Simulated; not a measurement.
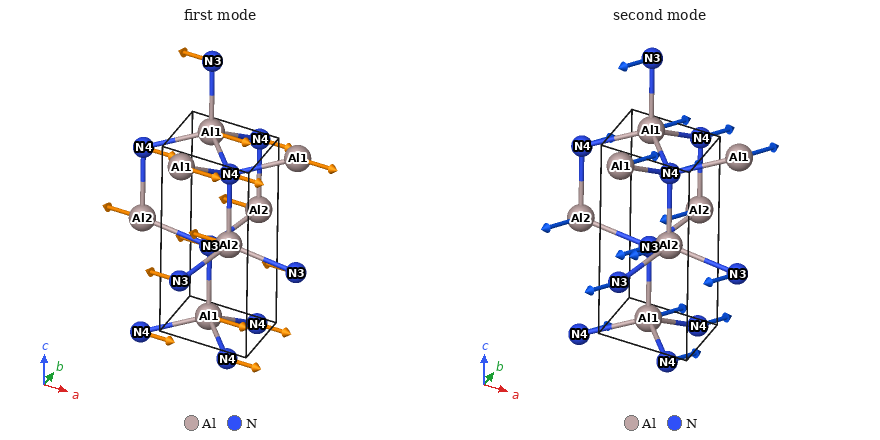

The system is AlN (P6_3mc, No. 186; 4 atoms in the cell); the picture shows the reference structure; its two panels give the patterns of the first and the second mode as arrows. The energy is mapped over two normal modes frozen in (zone-centre modes of the 4-atom cell of this scan). Coordinates scanned: (1) amplitude of mode 4 (237 cm⁻¹), largest displacement; (2) amplitude of mode 5 (237 cm⁻¹), largest displacement. Nothing is relaxed (the cell and all other modes fixed). Grid: 7 × 7 points; 28 points were computed and 21 follow by symmetry. Points are written as (first, second). Energies are in meV per cell, from the lowest grid point. Computed with DFT PBE, scalar-relativistic, plane waves, PAW. Settings: cutoff 520 eV, k-mesh 9×9×6 in the order of the run's cell vectors, gaussian smearing 0.05 eV, no spin polarisation.

Its coordinates:

```xyz
4
Lattice="3.1299 0.0000 0.0000 -1.5649 2.7106 0.0000 0.0000 0.0000 5.0170" Properties=species:S:1:pos:R:3 pbc="T T T"
Al    0.0000    1.8070    0.0087
Al    1.5649    0.9035    2.5172
N     0.0000    1.8070    1.9229
N     1.5649    0.9035    4.4313
```

Range: amplitude of mode 4 (237 cm⁻¹), largest displacement from −0.088 to 0.088 Å; amplitude of mode 5 (237 cm⁻¹), largest displacement from −0.088 to 0.088 Å.

Question: What landscape does the calculation give?

Answer: The lowest grid point is at (0.000 Å, 0.000 Å). No other kind of well shows on this grid. The highest grid point, (−0.088 Å, −0.088 Å), lies 123 meV above the lowest. The gap on the k-mesh is 4.0 eV at the lowest point and runs from 3.9 to 4.0 eV over the map.

```csv
"second ↓, first →",−0.088,−0.059,−0.029,0.000,0.029,0.059,0.088
0.088,118,87,68,62,68,87,118
0.059,85,53,34,27,34,53,85
0.029,66,33,13,7,13,33,66
0.000,60,27,7,0,7,27,60
−0.029,68,34,14,7,14,34,68
−0.059,89,55,34,27,34,55,89
−0.088,123,88,66,59,66,88,123
```

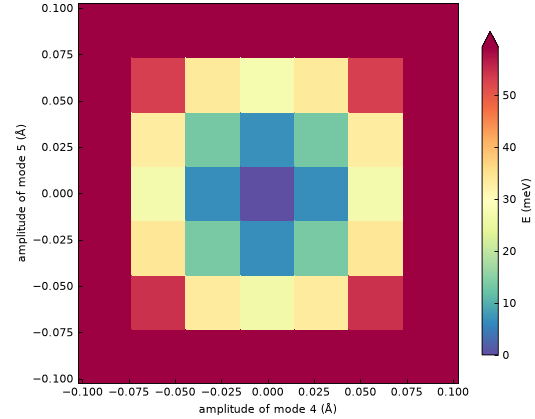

Drawn: one coloured cell a grid point, one colour for all values above the top of the scale.

The whole map (28 points run) took 5.8 min on 1 thread of Intel(R) Xeon(R) Platinum 8259CL CPU @ 2.50GHz (Skylake/Cascade Lake) (shared host).

PAW datasets: the set soft_1.
